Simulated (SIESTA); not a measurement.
**Sb: 7 runs along one coordinate**

System: Sb (P2₁/m, 2 atoms in the cell).
Method: Kohn-Sham DFT of a periodic cell, LDA, PseudoDojo 0.4 standard, converted to PSML, no spin polarisation (SIESTA 5.4.2).

The 7 runs differ only in the geometry, by an even scaling of the cell at fixed fractional positions. The structure derives from a Materials Project entry.

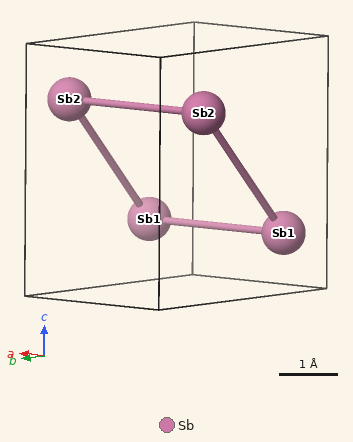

Figure 1. The structure of run 4 (ball-and-stick view of the cell of the calculation, seen at an oblique angle; atoms are numbered from 1 in the order of the input). An atom can appear more than once, as a periodic image.

### Input of run 4
```
SystemName                      Sb
SystemLabel                     Sb
NumberOfSpecies                 1
NumberOfAtoms                   2
%block ChemicalSpeciesLabel
  1  51 Sb
%endblock ChemicalSpeciesLabel

LatticeConstant                 1.0 Ang
%block LatticeVectors
     3.1224020000     0.0000000000     0.0000000000
     0.0000000000     4.3475180000     0.0000000000
    -0.0389150000     0.0000000000     4.4058520000
%endblock LatticeVectors
AtomicCoordinatesFormat         Fractional
%block AtomicCoordinatesAndAtomicSpecies
     0.0113890000     0.2500000000     0.2411660000  1  Sb
     0.9886110000     0.7500000000     0.7588340000  1  Sb
%endblock AtomicCoordinatesAndAtomicSpecies

%block kgrid.MonkhorstPack
    9   0   0  0.0
    0   6   0  0.0
    0   0   6  0.0
%endblock kgrid.MonkhorstPack
XC.Functional                   LDA
XC.Authors                      PW92
PAO.BasisSize                   DZP
PAO.EnergyShift                 0.003 Ry
Mesh.Cutoff                     500 Ry
OccupationFunction              FD
ElectronicTemperature           0.05 eV
MaxSCFIterations                120
SCF.MustConverge                false
SCF.Mixer.Method                Pulay
SCF.Mixer.Weight                0.25
SCF.Mixer.History               8
SCF.DM.Tolerance                5.0e-05
SCF.H.Tolerance                 1.0e-03 eV
WriteForces                     true
Charge.Mulliken                 end
%block PAO.Basis
  Sb 4
  n=5 0 2
    5.972 0.000
  n=5 1 2
    7.827 0.000
  n=4 2 2
    3.490 0.000
  n=5 2 1
    7.827
%endblock PAO.Basis
```

Command:
```bash
siesta Sb.fdf > Sb.out 2>&1
```

Lattice vectors (Å) and fractional positions of run 4:
```
   3.122402    0.000000    0.000000
   0.000000    4.347518    0.000000
  -0.038915    0.000000    4.405852
Sb  0.011389  0.250000  0.241166
Sb  0.988611  0.750000  0.758834
```

Run 3 differs from it as follows:
```diff
-     3.1224020000     0.0000000000     0.0000000000
-     0.0000000000     4.3475180000     0.0000000000
-    -0.0389150000     0.0000000000     4.4058520000
+     3.1014456505     0.0000000000     0.0000000000
+     0.0000000000     4.3183391477     0.0000000000
+    -0.0386538176     0.0000000000     4.3762816325
```

### Results, with one run withheld

| run | volume per atom (Å³) | free energy per atom, from the lowest run given (meV) | pressure (GPa) |
| --- | --- | --- | --- |
| 1 | 28.110 | 2.45 | 1.38 |
| 2 | 28.708 | 0.00 | −0.03 |
| 3 | 29.306 | ? | ? |
| 4 | 29.904 | 9.20 | −2.36 |
| 5 | 30.502 | 19.91 | −3.34 |
| 6 | 31.100 | 34.06 | −4.23 |
| 7 | 31.698 | 51.38 | −5.03 |

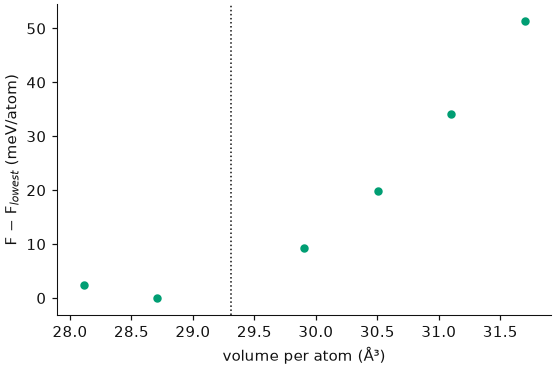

Figure 2. Free energy per atom of the runs given; the dotted line marks run 3.

Estimate the energy of run 3 from the others.

A cubic polynomial in V^(−2/3) (the Birch–Murnaghan form), fitted to the 6 runs given, misses them by at most 0.02 meV per atom. With x = V^(−2/3) − 0.10367 Å⁻², it reads F = 10.027 − 6640.6 x + 1.0938e+06 x² + 1.8396e+06 x³ (meV per atom). At run 3 it gives 2.42 meV per atom, and the run itself gives 2.43. The slope of the fit gives a pressure −dF/dV of −1.26 GPa there, and the run prints −1.24 GPa. The fit has its minimum at 28.699 Å³ per atom, where V d²F/dV² gives 62.7 GPa. Cell shape and fractional positions are held, so this is the stiffness under even scaling; the relaxed bulk modulus wasn't computed.

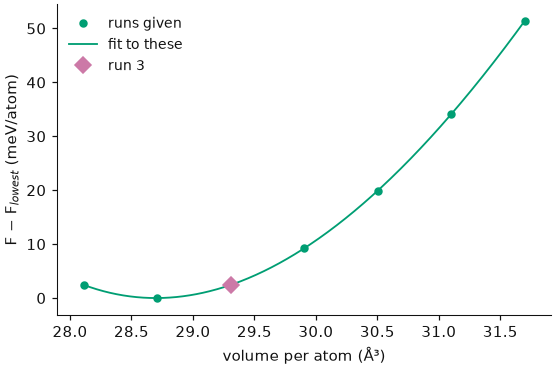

Figure 3. The fit and the withheld run.

### Some lines of the output (run 3)
```
[...]
outcell: Cell volume (Ang**3)        :     58.6120
stepf: Fermi-Dirac step function
siesta: Etot    =     -4937.404516
siesta: FreeEng =     -4937.417065
        iscf     Eharris(eV)        E_KS(eV)     FreeEng(eV)     dDmax    Ef(eV) dHmax(eV)
siesta: E_KS(eV) =            -4937.4462
siesta: E_KS - E_eggbox =     -4937.4462
siesta: Etot    =     -4937.446224
siesta: FreeEng =     -4937.459093
siesta:         Fermi =      -4.243540
siesta: Cell volume =         58.611952 Ang**3
    Orbital volume contribution        =           2.231283 eV
```

Notes: Points of doubt noted for this run: mulliken charges mean little with such far-reaching orbitals. With a small basis of atomic orbitals these values can differ much from converged plane-wave results.

Run times: 7 timed runs behind this (LDA single point; inputs of 2 atoms) needed 24 to 27 s of wall time each (median 24 s), on one thread of Arm Neoverse V1. The hosts were shared with other jobs, which can slow a run.
